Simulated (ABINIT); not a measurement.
Band-structure run, with input and output: C

- system: C (R-3m, 4 atoms in the cell)
- method: Kohn-Sham DFT of a periodic cell, r2SCAN, JTH PAW PBE v2.0 (ABINIT 10.8.3)

The structure derives from a Materials Project entry. The run did not end well.

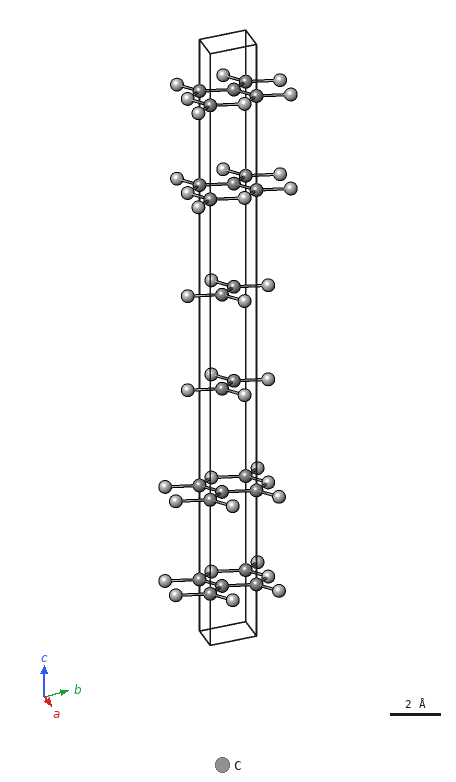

Figure 1. The structure (ball-and-stick view of the cell 3 times as large as that of the calculation, set on its symmetry axes, seen slightly off an axis; neighbours outside the cell are drawn fainter). An atom can appear more than once, as a periodic image. Near neighbours in the periodic cell (some may lie outside the picture): C has 3 C at 1.42 Å.

The input:
```
# Datasets: ground state, then fixed potential
ndtset 2

# Pseudopotentials
pp_dirpath "./"
pseudos "C.GGA_PBE-JTH.xml"

# Structure
acell 15.8815020349 15.8815020349 15.8815020349
rprim
     0.1467359800     0.0847180575     0.9855411726
    -0.1467359800     0.0847180575     0.9855411726
     0.0000000000    -0.1694361151     0.9855411726
ntypat 1
znucl 6
natom 4
typat 1 1 1 1
xred
     0.0871730800     0.0871730800     0.0871730800
     0.7538500600     0.7538500600     0.7538500600
     0.2461499400     0.2461499400     0.2461499400
     0.9128269200     0.9128269200     0.9128269200

# Plane-wave basis
ecut 23.0
pawecutdg 45.0
pawovlp 30

# Exchange and correlation
ixc -497498
usekden 1
pawxcdev 0

# Bands and occupations
occopt 3
tsmear 0.05 eV

# SCF cycle
nstep 100

# Output
iomode 3
prtwf 0
prteig 0
prtebands 0
enunit 1
prtden1 1
prtkden1 1
prtvha1 1
prtvclmb1 1
prtpot1 1

# Dataset 1
kptopt1 1
ngkpt1 12 12 12
nshiftk1 1
shiftk1 0.0 0.0 0.0
nband1 12
tolvrs1 1.0e-7

# Dataset 2: bands along G-L-B1
iscf2 -2
getden2 1
getkden2 1
nband2 18
nbdbuf2 4
tolwfr2 1.0e-11
kptopt2 -2
ndivsm2 5
prteig2 1
kptbounds2
     0.0000000000     0.0000000000     0.0000000000
     0.5000000000     0.0000000000     0.0000000000
     0.5000000000     0.1715928569    -0.1715928569
```

Run on 1 thread of Arm Neoverse V1, 24 GiB of memory available, shared host.

Command:
```bash
abinit run.abi > log 2>&1
```

Output:
```
.Version 10.8.3 of ABINIT
 DATASET    1 : space group R-3 m (#166); Bravais hR (rhombohedral)
================================================================================
 Values of the parameters that define the memory need for DATASET  1.
     intxc =       0    ionmov =       0      iscf =      17    lmnmax =       8
     lnmax =       4     mgfft =      72  mpssoang =       2    mqgrid =    3001
     natom =       4  nloc_mem =       2    nspden =       1   nspinor =       1
    nsppol =       1      nsym =      12    n1xccc =       1    ntypat =       1
    occopt =       3   xclevel =       2
       mpw =        1570          nfft =      373248          nkpt =         189
 PAW method is used; the additional fine FFT grid is defined by:
   mgfftf=        96    nfftf =    884736
================================================================================
================================================================================

 DATASET    2 : space group R-3 m (#166); Bravais hR (rhombohedral)
================================================================================
 Values of the parameters that define the memory need for DATASET  2.
     intxc =       0    ionmov =       0      iscf =      -2    lmnmax =       8
     lnmax =       4     mgfft =      72  mpssoang =       2    mqgrid =    3001
     natom =       4  nloc_mem =       2    nspden =       1   nspinor =       1
    nsppol =       1      nsym =      12    n1xccc =       1    ntypat =       1
    occopt =       3   xclevel =       2
       mpw =        1570          nfft =      373248          nkpt =          14
 PAW method is used; the additional fine FFT grid is defined by:
   mgfftf=        96    nfftf =    884736
================================================================================
================================================================================

--------------------------------------------------------------------------------
------------- Echo of variables that govern the present computation ------------
--------------------------------------------------------------------------------
 -outvars: echo values of preprocessed input variables --------
            acell      1.5881502035E+01  1.5881502035E+01  1.5881502035E+01 Bohr
              amu      1.20110000E+01
             ecut      2.30000000E+01 Hartree
           enunit           1
           getden1          0
           getden2          1
          getkden1          0
          getkden2          1
             iscf1         17
             iscf2         -2
                       outvar_i_n : Printing only first  50 k-points.
              ixc     -497498
           jdtset        1    2
                       outvar_i_n : Printing only first  50 k-points.
           kptopt1          1
           kptopt2         -2
         kptrlatt       12    0    0      0   12    0      0    0   12
          kptrlen1     5.59293063E+01
          kptrlen2     3.00000000E+01
            natom           4
            nband1         12
            nband2         18
           nbdbuf1          0
           nbdbuf2          4
           ndtset           2
           ndivsm1          0
           ndivsm2          5
            ngfft          72      72      72
          ngfftdg          96      96      96
             nkpt1        189
             nkpt2         14
            nstep         100
             nsym          12
           ntypat           1
                       prtocc : prtvol=0, do not print more k-points.
           occopt           3
        pawecutdg      4.50000000E+01 Hartree
          pawovlp      3.0000000000E+01
         pawxcdev           0
        prtebands           0
           prteig1          0
           prteig2          1
          prtkden           1
           prtpot1          1
           prtpot2          0
         prtvclmb1          1
         prtvclmb2          0
           prtvha1          1
           prtvha2          0
            prtwf           0
            rprim      1.4673598000E-01  8.4718057500E-02  9.8554117260E-01
                      -1.4673598000E-01  8.4718057500E-02  9.8554117260E-01
                       0.0000000000E+00 -1.6943611510E-01  9.8554117260E-01
           shiftk1     0.00000000E+00  0.00000000E+00  0.00000000E+00
           shiftk2     5.00000000E-01  5.00000000E-01  5.00000000E-01
          spgroup         166
           tolvrs1     1.00000000E-07
           tolvrs2     0.00000000E+00
           tolwfr1     0.00000000E+00
           tolwfr2     1.00000000E-11
           tsmear      1.83746611E-03 Hartree
            typat      1  1  1  1
          usekden           1
           useylm           1
                       outvars : Printing only first  50 k-points.
           xangst     -2.7545974538E-18 -7.3261394707E-11  2.1660632052E+00
                      -2.3194352894E-17 -6.3354551568E-10  1.8731549662E+01
                       2.8306542504E-17 -2.0686759245E-10  6.1162956269E+00
                      -5.8422179527E-17 -7.6715171048E-10  2.2681782083E+01
            xcart     -5.2054347748E-18 -1.3844397160E-10  4.0932662292E+00
                      -4.3830974638E-17 -1.1972275129E-09  3.5397498774E+01
                       5.3491612905E-17 -3.9092309406E-10  1.1558123640E+01
                      -1.1040191898E-16 -1.4497066298E-09  4.2862356185E+01
             xred      8.7173080000E-02  8.7173080000E-02  8.7173080000E-02
                       7.5385006000E-01  7.5385006000E-01  7.5385006000E-01
                       2.4614994000E-01  2.4614994000E-01  2.4614994000E-01
                       9.1282692000E-01  9.1282692000E-01  9.1282692000E-01
            znucl        6.00000

================================================================================

 chkinp: Checking input parameters for consistency, jdtset=   1.

 chkinp: Checking input parameters for consistency, jdtset=   2.

================================================================================
== DATASET  1 ==================================================================

--- !DatasetInfo
iteration_state: {dtset: 1, }
dimensions: {natom: 4, nkpt: 189, mband: 12, nsppol: 1, nspinor: 1, nspden: 1, mpw: 1570, }
cutoff_energies: {ecut:  23.0, pawecutdg:  45.0, }
electrons: {nelect:   1.60000000E+01, charge:   0.00000000E+00, occopt:   3.00000000E+00, tsmear:   1.83746611E-03, }
meta: {optdriver: 0, ionmov: 0, optcell: 0, iscf: 17, paral_kgb: 0, }
...

 Real(R)+Recip(G) space primitive vectors, cartesian coordinates (Bohr,Bohr^-1):
 R(1)=  2.3303878  1.3454500 15.6518741  G(1)=  0.2145566  0.1238743  0.0212967
 R(2)= -2.3303878  1.3454500 15.6518741  G(2)= -0.2145566  0.1238743  0.0212967
 R(3)=  0.0000000 -2.6909000 15.6518741  G(3)=  0.0000000 -0.2477486  0.0212967
 Unit cell volume ucvol=  2.9445122E+02 bohr^3
 Angles (23,13,12)=  1.68756378E+01  1.68756378E+01  1.68756378E+01 degrees

 Coarse grid specifications (used for wave-functions):

 getcut: wavevector=  0.0000  0.0000  0.0000  ngfft=  72  72  72
         ecut(hartree)=     23.000   => boxcut(ratio)=   2.10257

 Fine grid specifications (used for densities):

 getcut: wavevector=  0.0000  0.0000  0.0000  ngfft=  96  96  96
         ecut(hartree)=     45.000   => boxcut(ratio)=   2.00177

--- Pseudopotential description ------------------------------------------------
- pspini: atom type   1  psp file is ./C.GGA_PBE-JTH.xml
 Pseudopotential format is: paw10
 basis_size (lnmax)=  4 (lmn_size=  8), orbitals=   0   0   1   1
 Spheres core radius: rc_sph= 1.50736703
 Shapefunction is SIN type: shapef(r)=[sin(pi*r/rshp)/(pi*r/rshp)]**2
 Radius for shape functions =  1.30052589
 Compensation charge density is not taken into account in XC energy/potential

   2.79953365E+02                                ecore*ucvol(ha*bohr**3)
--------------------------------------------------------------------------------

================================================================================

--- !BeginCycle
iteration_state: {dtset: 1, }
solver: {iscf: 17, nstep: 100, nline: 4, wfoptalg: 10, }
tolerances: {tolvrs: 1.00E-07, }
...

     iter   Etot(hartree)      deltaE(h)  residm     nres2
 ETOT  1  -22.408558677402    -2.241E+01 6.850E-02 2.249E+02
 ETOT  2  -22.302567387757     1.060E-01 1.562E-02 3.236E+01
 ETOT  3  -22.289592396789     1.297E-02 2.026E-02 1.164E+00
 ETOT  4  -22.289829579860    -2.372E-04 2.394E-03 1.654E-01
 ETOT  5  -22.289787233775     4.235E-05 1.701E-03 2.959E-02
 ETOT  6  -22.289817751291    -3.052E-05 9.454E-04 5.659E-03
 ETOT  7  -22.289823801777    -6.050E-06 8.640E-04 4.919E-04
 ETOT  8  -22.289823968140    -1.664E-07 5.553E-04 1.544E-04
```

Outcome:

| quantity | value |
| --- | --- |
| outcome | stopped at the time limit |
| space group (tolerance 0.01 Å) | R-3m (166) |
| wall time | 55 min |
| peak memory | 0.7 GiB |

What went wrong:

The run was cut off by its time limit, so the output is incomplete.
